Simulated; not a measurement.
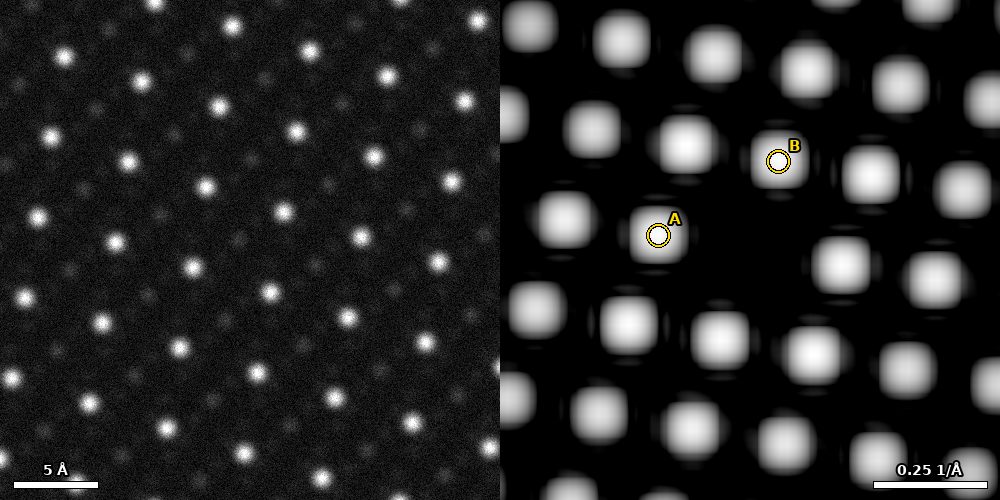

Z-contrast image of KOsF6 (R-3, No. 148) along [211]. Simulation: incoherent imaging, intensity Z^1.8 per atom, probe width 0.75 Å, thin sample. The display is stretched by a gamma of 0.65; percentages refer to the linear signal. Shot noise was added. Structure used: the end point of a relaxation with the program, DFT, PAW plane waves, r2scan.

The right panel is the modulus of the image's Fourier transform on a logarithmic scale.

a = 7.410 Å, b = 7.410 Å, c = 7.338 Å, α = 90.00°, β = 90.00°, γ = 120.00°

### Index the marked spots and give their plane spacings (the zone axis points at the viewer; indices equivalent by symmetry, or all signs reversed, are as good).

A: (-1 1 1), d = 4.83 Å; B: (0 1 -1), d = 4.83 Å. A and B enclose 99°, and every spot obeys the zone law hu + kv + lw = 0 for [211].

Cost: the run behind this (8 atoms in its input) took 1.7 min (wall time) on 2 threads of Arm Neoverse V1, with a peak memory of 0.72 GiB. The host was shared, so the time is rough. The program was a development build.
